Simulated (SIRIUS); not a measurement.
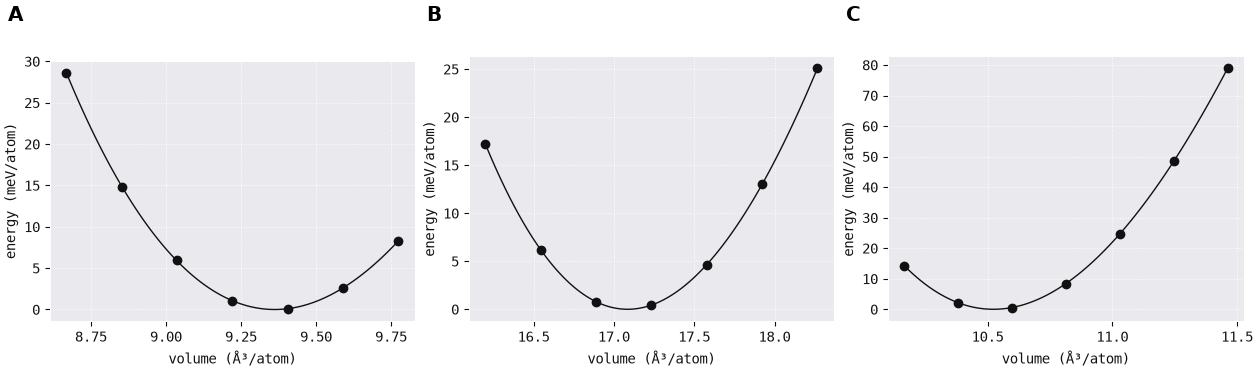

Each panel shows the energy against volume for one of these solids: MgO, Fm-3m (No. 225); ScS, Fm-3m (No. 225); TaN, Fm-3m (No. 225).

How it was computed, with SIRIUS 7.12.0: all-electron LAPW DFT, no spin polarisation; energies at scaled volumes of the given cell, shape and fractions fixed, counted from the fit's minimum, third-order Birch-Murnaghan fit. Level: WC.

**Which panel belongs to which solid?**

A is MgO (energy from 0.11 meV/atom to 28.63 meV/atom, V0 9.362 Å³/atom, B0 157 GPa); B is ScS (energy from 0.44 meV/atom to 25.09 meV/atom, V0 17.09 Å³/atom, B0 110 GPa); C is TaN (energy from 0.58 meV/atom to 78.95 meV/atom, V0 10.52 Å³/atom, B0 354 GPa).

Time and hardware: 3 timed runs behind this (WC equation of state; inputs of 2 atoms) took 4.7 to 23 min of wall time each, on one thread of Arm Neoverse V1. The hosts were shared, so the times are rough.
